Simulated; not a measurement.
**CuC24: single-point calculation (part 2 of 3)**

CuC24 (slab, 25 atoms in the cell); DFT PBE+D3(BJ), scalar-relativistic, plane waves, PAW, PAW set soft_1, spin-polarised; cutoff 420 eV, 6×4×1 k-mesh, Gaussian smearing of 0.05 eV, collinear spins. The structure derives from an entry of the Crystallography Open Database.

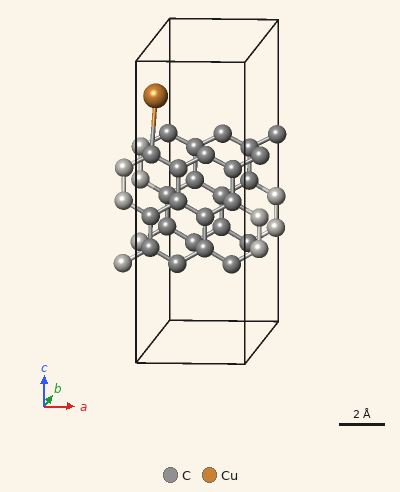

Figure 1. The input geometry (ball-and-stick view of the cell of the calculation, with the vacuum cut short, seen slightly off an axis; neighbours outside the cell are drawn fainter). An atom can appear more than once, as a periodic image.

Log, continued
```
SCF iter   1: F=—  HF=-12665.995316 eV  |F-HF|=—  |Δ(HF+E_count)|=         —  Δρ=2.03e-1 (↑2.03e-1 ↓1.67e-1)  dr2=1.68e3  dr2_m=2.45e0  M=0.002 μB ∫|m|=0.031 μB  β_m=0.30  ethr=3.10e-3  p=0.000 e·Å  D=1.90e-7 V/Å  ΔV_dip=-0.00 eV  dr2_dipole=3.25e2  V_vac-E_F(+/−)=6.37/6.37 eV  ⟨swp⟩=9.3  Hψ=12425  notcnv=0  defer=132
efield: sawtooth ramp at fractional position 0.8239 (placed from the atoms, in the widest stretch of the axis that holds none; the zero of the levels goes with the place), width 0.0400; the density the first Hamiltonian is built on has a dipole p = 0.000 e·Å; the dipole correction subtracts the counter field D = 1.90e-7 V/Å, which shifts the + side's vacuum level by -0.00 eV against the − side's; the planar-averaged density in the ramp window peaks in size at 2.3e-6 e/Å³
preconditioner: auto → LDOS  [metal: Δε(μ)=0.024 eV  Ē_g=13.755 eV  σ=0.050 eV  W_gap=0.27  n_scr=106 (ndim 8)  ℏωp=13.8 eV  f_vac=0.594  D(μ)=3.76/eV (n_scr^D=12)]
spin=Collinear: LDOS preconditioning applied to the charge; magnetization (m = ρ↑ − ρ↓) channel mixes plain (no charge-response kernel on spin).
SCF iter   2: F=—  HF=-13792.316054 eV  |F-HF|=—  |Δ(HF+E_count)|=    1.13e3  Δρ=2.04e-1 (↑1.88e-1 ↓2.04e-1)  dr2=3.85e4  dr2_m=1.18e0  M=0.129 μB ∫|m|=0.158 μB  β_m=0.30  ethr=3.10e-3  p=6.996 e·Å  D=1.63e0 V/Å  ΔV_dip=-36.08 eV  dr2_dipole=3.70e4  V_vac-E_F(+/−)=-13.01/23.07 eV  ⟨swp⟩=38.2  Hψ=77055  notcnv=0  defer=584  κ⁻¹=1.0e0(r=1)
SCF iter   3: F=—  HF=-12739.848257 eV  |F-HF|=—  |Δ(HF+E_count)|=    1.05e3  Δρ=1.14e-1 (↑9.88e-2 ↓1.14e-1)  dr2=5.64e2  dr2_m=4.79e-1  M=0.167 μB ∫|m|=0.201 μB  β_m=0.30  ethr=3.10e-3  p=0.819 e·Å  D=1.91e-1 V/Å  ΔV_dip=-4.22 eV  dr2_dipole=1.58e2  V_vac-E_F(+/−)=4.53/8.74 eV  ⟨swp⟩=17.2  Hψ=31409  notcnv=0  defer=488  κ⁻¹=7.7e-3(r=2)
SCF iter   4: F=—  HF=-12664.746862 eV  |F-HF|=—  |Δ(HF+E_count)|=    7.51e1  Δρ=7.87e-2 (↑6.81e-2 ↓7.87e-2)  dr2=1.35e2  dr2_m=2.22e-1  M=0.012 μB ∫|m|=0.053 μB  β_m=0.30  ethr=3.10e-3  p=0.143 e·Å  D=3.33e-2 V/Å  ΔV_dip=-0.74 eV  dr2_dipole=7.24e0  V_vac-E_F(+/−)=7.21/7.96 eV  ⟨swp⟩=10.8  Hψ=11652  notcnv=0  defer=491  κ⁻¹=3.5e-4(r=3)
SCF iter   5: F=—  HF=-12646.920305 eV  |F-HF|=—  |Δ(HF+E_count)|=    1.78e1  Δρ=6.03e-2 (↑5.33e-2 ↓6.03e-2)  dr2=1.14e2  dr2_m=1.01e-1  M=0.063 μB ∫|m|=0.092 μB  β_m=0.30  ethr=3.10e-3  p=-0.295 e·Å  D=-6.87e-2 V/Å  ΔV_dip=1.52 eV  dr2_dipole=1.84e1  V_vac-E_F(+/−)=9.40/7.93 eV  ⟨swp⟩=6.9  Hψ=6844  notcnv=0  defer=498  κ⁻¹=6.6e-5(r=4)
SCF iter   6: F=—  HF=-12631.190212 eV  |F-HF|=—  |Δ(HF+E_count)|=    1.57e1  Δρ=3.42e-2 (↑2.95e-2 ↓3.42e-2)  dr2=3.11e1  dr2_m=4.79e-2  M=0.037 μB ∫|m|=0.112 μB  β_m=0.30  ethr=3.10e-3  p=-0.755 e·Å  D=-1.76e-1 V/Å  ΔV_dip=3.89 eV  dr2_dipole=8.24e-1  V_vac-E_F(+/−)=11.59/7.77 eV  ⟨swp⟩=8.3  Hψ=8479  notcnv=0  defer=469  κ⁻¹=2.5e-5(r=5)
SCF iter   7: F=—  HF=-12627.926304 eV  |F-HF|=—  |Δ(HF+E_count)|=    3.26e0  Δρ=2.40e-2 (↑2.07e-2 ↓2.40e-2)  dr2=1.62e1  dr2_m=2.54e-2  M=0.036 μB ∫|m|=0.194 μB  β_m=0.41  ethr=3.10e-3  p=-0.907 e·Å  D=-2.12e-1 V/Å  ΔV_dip=4.68 eV  dr2_dipole=1.15e-1  V_vac-E_F(+/−)=12.37/7.78 eV  ⟨swp⟩=5.2  Hψ=4025  notcnv=0  defer=474
Mixer restart at iter 7: flushing history
spin-set hold released at iteration 7 (site moments contracting): the magnetisation degrees of freedom join the quasi-Newton model from the next iteration; the mixer history was flushed
SCF iter   8: F=—  HF=-12624.659632 eV  |F-HF|=—  |Δ(HF+E_count)|=    3.27e0  Δρ=8.50e-3 (↑7.44e-3 ↓8.50e-3)  dr2=4.06e0  dr2_m=1.73e-2  M=0.056 μB ∫|m|=0.421 μB  β_m=0.39  ethr=3.10e-3  p=-0.438 e·Å  D=-1.02e-1 V/Å  ΔV_dip=2.26 eV  dr2_dipole=3.55e-2  V_vac-E_F(+/−)=9.84/7.64 eV  ⟨swp⟩=4.4  Hψ=5311  notcnv=0  defer=472
density mixer auto → msr1: a metal under ldos (density of states about μ 1.32 of a free-electron gas's, 106 screened modes)
SCF iter   9: F=—  HF=-12623.610957 eV  |F-HF|=—  |Δ(HF+E_count)|=    1.05e0  Δρ=6.16e-3 (↑5.28e-3 ↓6.16e-3)  dr2=1.23e0  dr2_m=6.38e-2  M=0.113 μB ∫|m|=1.082 μB  β_m=0.45  ethr=3.10e-3  p=0.075 e·Å  D=1.76e-2 V/Å  ΔV_dip=-0.39 eV  dr2_dipole=8.10e-6  V_vac-E_F(+/−)=6.99/7.41 eV  ⟨swp⟩=3.9  Hψ=3541  notcnv=0  defer=467
SCF iter  10: F=—  HF=-12623.497122 eV  |F-HF|=—  |Δ(HF+E_count)|=   1.14e-1  Δρ=7.78e-3 (↑7.04e-3 ↓7.78e-3)  dr2=8.44e-1  dr2_m=2.44e-1  M=0.221 μB ∫|m|=2.520 μB  β_m=0.73  ethr=1.07e-3  p=0.490 e·Å  D=1.14e-1 V/Å  ΔV_dip=-2.53 eV  dr2_dipole=3.84e-2  V_vac-E_F(+/−)=4.57/7.10 eV  ⟨swp⟩=5.5  Hψ=3173  notcnv=0  defer=478
SCF iter  11: F=—  HF=-12623.866407 eV  |F-HF|=—  |Δ(HF+E_count)|=   3.69e-1  Δρ=9.53e-3 (↑6.91e-3 ↓9.53e-3)  dr2=1.62e0  dr2_m=3.50e-1  M=0.508 μB ∫|m|=3.905 μB  β_m=0.86  ethr=7.34e-4  p=0.500 e·Å  D=1.17e-1 V/Å  ΔV_dip=-2.58 eV  dr2_dipole=2.08e-1  V_vac-E_F(+/−)=4.27/6.85 eV  ⟨swp⟩=3.1  Hψ=3159  notcnv=0  defer=466
SCF iter  12: F=—  HF=-12624.293419 eV  |F-HF|=—  |Δ(HF+E_count)|=   4.27e-1  Δρ=7.23e-3 (↑5.30e-3 ↓7.23e-3)  dr2=1.51e0  dr2_m=1.64e-1  M=0.369 μB ∫|m|=4.942 μB  β_m=0.93  ethr=7.34e-4  p=0.465 e·Å  D=1.09e-1 V/Å  ΔV_dip=-2.40 eV  dr2_dipole=2.15e-1  V_vac-E_F(+/−)=4.12/6.52 eV  ⟨swp⟩=3.5  Hψ=2579  notcnv=0  defer=467
SCF iter  13: F=—  HF=-12624.430616 eV  |F-HF|=—  |Δ(HF+E_count)|=   1.37e-1  Δρ=7.69e-3 (↑7.69e-3 ↓2.76e-3)  dr2=1.19e0  dr2_m=1.54e-1  M=-0.027 μB ∫|m|=5.802 μB  β_m=0.59  ethr=7.34e-4  p=0.411 e·Å  D=9.60e-2 V/Å  ΔV_dip=-2.12 eV  dr2_dipole=1.18e-1  V_vac-E_F(+/−)=3.97/6.09 eV  ⟨swp⟩=3.5  Hψ=3777  notcnv=0  defer=485
SCF iter  14: F=—  HF=-12624.684098 eV  |F-HF|=—  |Δ(HF+E_count)|=   2.53e-1  Δρ=6.05e-3 (↑4.38e-3 ↓6.05e-3)  dr2=7.71e-1  dr2_m=1.31e-1  M=0.339 μB ∫|m|=6.965 μB  β_m=0.68  ethr=7.34e-4  p=0.371 e·Å  D=8.65e-2 V/Å  ΔV_dip=-1.91 eV  dr2_dipole=1.01e-1  V_vac-E_F(+/−)=3.96/5.87 eV  ⟨swp⟩=3.0  Hψ=2588  notcnv=0  defer=485
SCF iter  15: F=—  HF=-12624.928844 eV  |F-HF|=—  |Δ(HF+E_count)|=   2.45e-1  Δρ=5.70e-3 (↑4.10e-3 ↓5.70e-3)  dr2=1.49e0  dr2_m=3.90e-2  M=0.646 μB ∫|m|=7.910 μB  β_m=0.81  ethr=6.71e-4  p=0.311 e·Å  D=7.25e-2 V/Å  ΔV_dip=-1.60 eV  dr2_dipole=3.52e-1  V_vac-E_F(+/−)=4.04/5.65 eV  ⟨swp⟩=4.4  Hψ=4405  notcnv=0  defer=493
SCF iter  16: F=—  HF=-12624.907189 eV  |F-HF|=—  |Δ(HF+E_count)|=   2.17e-2  Δρ=6.01e-3 (↑4.67e-3 ↓6.01e-3)  dr2=1.20e0  dr2_m=2.83e-2  M=0.712 μB ∫|m|=7.856 μB  β_m=0.70  ethr=6.71e-4  p=0.257 e·Å  D=5.99e-2 V/Å  ΔV_dip=-1.32 eV  dr2_dipole=2.20e-1  V_vac-E_F(+/−)=4.17/5.49 eV  ⟨swp⟩=4.3  Hψ=3512  notcnv=0  defer=498
SCF iter  17: F=—  HF=-12624.817508 eV  |F-HF|=—  |Δ(HF+E_count)|=   8.97e-2  Δρ=3.95e-3 (↑2.31e-3 ↓3.95e-3)  dr2=5.04e-1  dr2_m=2.59e-2  M=0.788 μB ∫|m|=7.843 μB  β_m=0.60  ethr=6.71e-4  p=0.323 e·Å  D=7.53e-2 V/Å  ΔV_dip=-1.66 eV  dr2_dipole=1.32e-1  V_vac-E_F(+/−)=3.83/5.49 eV  ⟨swp⟩=3.1  Hψ=4118  notcnv=0  defer=495
SCF iter  18: F=—  HF=-12624.806476 eV  |F-HF|=—  |Δ(HF+E_count)|=   1.10e-2  Δρ=2.98e-3 (↑1.25e-3 ↓2.98e-3)  dr2=3.19e-1  dr2_m=1.70e-2  M=0.861 μB ∫|m|=7.980 μB  β_m=0.75  ethr=4.38e-4  p=0.284 e·Å  D=6.63e-2 V/Å  ΔV_dip=-1.46 eV  dr2_dipole=7.76e-2  V_vac-E_F(+/−)=3.94/5.40 eV  ⟨swp⟩=2.9  Hψ=3230  notcnv=0  defer=499
SCF iter  19: F=—  HF=-12624.830708 eV  |F-HF|=—  |Δ(HF+E_count)|=   2.42e-2  Δρ=2.52e-3 (↑1.34e-3 ↓2.52e-3)  dr2=1.53e-1  dr2_m=1.24e-2  M=0.989 μB ∫|m|=8.683 μB  β_m=0.88  ethr=2.77e-4  p=0.255 e·Å  D=5.95e-2 V/Å  ΔV_dip=-1.32 eV  dr2_dipole=8.56e-3  V_vac-E_F(+/−)=3.81/5.13 eV  ⟨swp⟩=4.3  Hψ=3000  notcnv=0  defer=503
SCF iter  20: F=—  HF=-12624.828659 eV  |F-HF|=—  |Δ(HF+E_count)|=   2.05e-3  Δρ=1.79e-3 (↑8.16e-4 ↓1.79e-3)  dr2=9.18e-2  dr2_m=5.94e-3  M=0.987 μB ∫|m|=8.728 μB  β_m=0.76  ethr=1.33e-4  p=0.258 e·Å  D=6.03e-2 V/Å  ΔV_dip=-1.33 eV  dr2_dipole=2.06e-2  V_vac-E_F(+/−)=3.78/5.12 eV  ⟨swp⟩=3.8  Hψ=3439  notcnv=0  defer=493
SCF iter  21: F=—  HF=-12624.840034 eV  |F-HF|=—  |Δ(HF+E_count)|=   1.14e-2  Δρ=1.58e-3 (↑9.74e-4 ↓1.58e-3)  dr2=1.28e-1  dr2_m=3.55e-3  M=0.998 μB ∫|m|=9.046 μB  β_m=0.74  ethr=7.98e-5  p=0.248 e·Å  D=5.79e-2 V/Å  ΔV_dip=-1.28 eV  dr2_dipole=3.36e-2  V_vac-E_F(+/−)=3.70/4.98 eV  ⟨swp⟩=3.5  Hψ=3576  notcnv=0  defer=498
SCF iter  22: F=—  HF=-12624.831753 eV  |F-HF|=—  |Δ(HF+E_count)|=   8.28e-3  Δρ=1.02e-3 (↑4.59e-4 ↓1.02e-3)  dr2=5.59e-2  dr2_m=2.27e-3  M=0.990 μB ∫|m|=8.890 μB  β_m=0.86  ethr=7.98e-5  p=0.256 e·Å  D=5.98e-2 V/Å  ΔV_dip=-1.32 eV  dr2_dipole=1.83e-2  V_vac-E_F(+/−)=3.75/5.07 eV  ⟨swp⟩=2.4  Hψ=3500  notcnv=0  defer=499
SCF iter  23: F=—  HF=-12624.829770 eV  |F-HF|=—  |Δ(HF+E_count)|=   1.98e-3  Δρ=7.36e-4 (↑3.96e-4 ↓7.36e-4)  dr2=1.44e-2  dr2_m=1.17e-3  M=0.991 μB ∫|m|=8.904 μB  β_m=0.90  ethr=4.86e-5  p=0.265 e·Å  D=6.19e-2 V/Å  ΔV_dip=-1.37 eV  dr2_dipole=4.08e-3  V_vac-E_F(+/−)=3.73/5.09 eV  ⟨swp⟩=1.6  Hψ=1979  notcnv=0  defer=498
SCF iter  24: F=—  HF=-12624.831105 eV  |F-HF|=—  |Δ(HF+E_count)|=   1.33e-3  Δρ=5.04e-4 (↑2.63e-4 ↓5.04e-4)  dr2=1.10e-2  dr2_m=4.64e-4  M=0.995 μB ∫|m|=8.978 μB  β_m=0.79  ethr=1.26e-5  p=0.268 e·Å  D=6.26e-2 V/Å  ΔV_dip=-1.38 eV  dr2_dipole=3.02e-3  V_vac-E_F(+/−)=3.71/5.09 eV  ⟨swp⟩=2.0  Hψ=3171  notcnv=0  defer=498
SCF iter  25: F=—  HF=-12624.830655 eV  |F-HF|=—  |Δ(HF+E_count)|=   4.50e-4  Δρ=3.05e-4 (↑2.11e-4 ↓3.05e-4)  dr2=3.90e-3  dr2_m=2.27e-4  M=0.996 μB ∫|m|=8.995 μB  β_m=0.81  ethr=9.57e-6  p=0.272 e·Å  D=6.34e-2 V/Å  ΔV_dip=-1.40 eV  dr2_dipole=1.21e-3  V_vac-E_F(+/−)=3.69/5.09 eV  ⟨swp⟩=2.1  Hψ=2755  notcnv=0  defer=498
SCF iter  26: F=—  HF=-12624.830986 eV  |F-HF|=—  |Δ(HF+E_count)|=   3.31e-4  Δρ=2.71e-4 (↑2.05e-4 ↓2.71e-4)  dr2=1.37e-3  dr2_m=6.25e-5  M=0.998 μB ∫|m|=9.043 μB  β_m=0.69  ethr=3.39e-6  p=0.278 e·Å  D=6.49e-2 V/Å  ΔV_dip=-1.43 eV  dr2_dipole=6.73e-5  V_vac-E_F(+/−)=3.66/5.10 eV  ⟨swp⟩=2.8  Hψ=3560  notcnv=0  defer=498
SCF iter  27: F=—  HF=-12624.830995 eV  |F-HF|=—  |Δ(HF+E_count)|=   8.94e-6  Δρ=1.83e-4 (↑1.17e-4 ↓1.83e-4)  dr2=4.12e-4  dr2_m=5.75e-5  M=0.999 μB ∫|m|=9.062 μB  β_m=0.72  ethr=1.19e-6  p=0.279 e·Å  D=6.52e-2 V/Å  ΔV_dip=-1.44 eV  dr2_dipole=2.78e-5  V_vac-E_F(+/−)=3.66/5.10 eV  ⟨swp⟩=2.7  Hψ=3526  notcnv=0  defer=498
SCF iter  28: F=—  HF=-12624.831092 eV  |F-HF|=—  |Δ(HF+E_count)|=   9.67e-5  Δρ=1.15e-4 (↑5.98e-5 ↓1.15e-4)  dr2=1.34e-4  dr2_m=3.69e-5  M=0.999 μB ∫|m|=9.054 μB  β_m=0.83  ethr=3.58e-7  p=0.278 e·Å  D=6.49e-2 V/Å  ΔV_dip=-1.43 eV  dr2_dipole=4.67e-6  V_vac-E_F(+/−)=3.66/5.10 eV  ⟨swp⟩=2.3  Hψ=3379  notcnv=0  defer=500
SCF iter  29: F=—  HF=-12624.831237 eV  |F-HF|=—  |Δ(HF+E_count)|=   1.46e-4  Δρ=1.24e-4 (↑5.19e-5 ↓1.24e-4)  dr2=1.11e-4  dr2_m=4.58e-5  M=0.999 μB ∫|m|=9.048 μB  β_m=0.91  ethr=1.16e-7  p=0.277 e·Å  D=6.46e-2 V/Å  ΔV_dip=-1.43 eV  dr2_dipole=4.92e-6  V_vac-E_F(+/−)=3.67/5.10 eV  ⟨swp⟩=2.7  Hψ=3411  notcnv=0  defer=501
SCF iter  30: F=—  HF=-12624.831434 eV  |F-HF|=—  |Δ(HF+E_count)|=   1.96e-4  Δρ=1.45e-4 (↑4.88e-5 ↓1.45e-4)  dr2=1.90e-4  dr2_m=6.10e-5  M=0.999 μB ∫|m|=9.046 μB  β_m=0.25  ethr=9.66e-8  p=0.276 e·Å  D=6.45e-2 V/Å  ΔV_dip=-1.43 eV  dr2_dipole=3.15e-5  V_vac-E_F(+/−)=3.67/5.10 eV  ⟨swp⟩=2.8  Hψ=3334  notcnv=0  defer=501
SCF iter  31: F=-12624.831724 eV  HF=-12624.831836 eV  |F-HF|=1.12e-4  |Δ(HF+E_count)|=   4.02e-4  Δρ=1.68e-4 (↑5.82e-5 ↓1.68e-4)  dr2=2.74e-4  dr2_m=7.81e-5  M=0.999 μB ∫|m|=9.044 μB  β_m=0.33  ethr=9.66e-8  p=0.276 e·Å  D=6.45e-2 V/Å  ΔV_dip=-1.43 eV  dr2_dipole=4.59e-5  V_vac-E_F(+/−)=3.67/5.10 eV  ⟨swp⟩=2.8  Hψ=3414  notcnv=0  defer=501
SCF iter  32: F=-12624.832187 eV  HF=-12624.832370 eV  |F-HF|=1.83e-4  |Δ(HF+E_count)|=   5.34e-4  Δρ=2.16e-4 (↑7.52e-5 ↓2.16e-4)  dr2=5.02e-4  dr2_m=1.16e-4  M=0.999 μB ∫|m|=9.041 μB  β_m=0.85  ethr=9.66e-8  p=0.277 e·Å  D=6.47e-2 V/Å  ΔV_dip=-1.43 eV  dr2_dipole=3.67e-5  V_vac-E_F(+/−)=3.67/5.10 eV  ⟨swp⟩=3.4  Hψ=4324  notcnv=0  defer=501
SCF iter  33: F=-12624.832229 eV  HF=-12624.832420 eV  |F-HF|=1.91e-4  |Δ(HF+E_count)|=   5.05e-5  Δρ=2.52e-4 (↑7.25e-5 ↓2.52e-4)  dr2=6.22e-4  dr2_m=1.04e-4  M=0.999 μB ∫|m|=9.019 μB  β_m=0.38  ethr=9.66e-8  p=0.280 e·Å  D=6.53e-2 V/Å  ΔV_dip=-1.44 eV  dr2_dipole=1.30e-6  V_vac-E_F(+/−)=3.67/5.12 eV  ⟨swp⟩=3.1  Hψ=4364  notcnv=0  defer=501
SCF iter  34: F=-12624.832982 eV  HF=-12624.833062 eV  |F-HF|=7.99e-5  |Δ(HF+E_count)|=   6.42e-4  Δρ=1.68e-4 (↑6.66e-5 ↓1.68e-4)  dr2=2.97e-4  dr2_m=7.26e-5  M=0.999 μB ∫|m|=9.006 μB  β_m=0.27  ethr=9.66e-8  p=0.280 e·Å  D=6.54e-2 V/Å  ΔV_dip=-1.45 eV  dr2_dipole=1.59e-5  V_vac-E_F(+/−)=3.68/5.12 eV  ⟨swp⟩=3.7  Hψ=4616  notcnv=0  defer=501
SCF iter  35: F=-12624.833561 eV  HF=-12624.833608 eV  |F-HF|=4.61e-5  |Δ(HF+E_count)|=   5.46e-4  Δρ=8.65e-5 (↑6.18e-5 ↓8.65e-5)  dr2=9.06e-5  dr2_m=2.74e-5  M=0.999 μB ∫|m|=8.957 μB  β_m=0.49  ethr=9.66e-8  p=0.284 e·Å  D=6.62e-2 V/Å  ΔV_dip=-1.46 eV  dr2_dipole=2.15e-5  V_vac-E_F(+/−)=3.68/5.15 eV  ⟨swp⟩=3.8  Hψ=4662  notcnv=0  defer=501
SCF iter  36: F=-12624.833405 eV  HF=-12624.833546 eV  |F-HF|=1.42e-4  |Δ(HF+E_count)|=   6.10e-5  Δρ=2.19e-4 (↑5.68e-5 ↓2.19e-4)  dr2=4.54e-4  dr2_m=6.85e-5  M=0.999 μB ∫|m|=8.922 μB  β_m=0.69  ethr=7.88e-8  p=0.289 e·Å  D=6.74e-2 V/Å  ΔV_dip=-1.49 eV  dr2_dipole=3.40e-5  V_vac-E_F(+/−)=3.69/5.18 eV  ⟨swp⟩=4.4  Hψ=5090  notcnv=0  defer=501  recentre
```

Run time: a run of the PBE+D3(BJ) single point behind this (25 atoms in its input) took 4.4 min of wall time on 4 threads of Arm Neoverse V1, with a peak memory of 2.4 GiB. The command was `dft run input.yaml --threads 4 --pin off --max-ram 12288MiB --backend cpu --events-out ev --progress --plain --runs-dir out`. The host was shared with other jobs. The program was a development build.
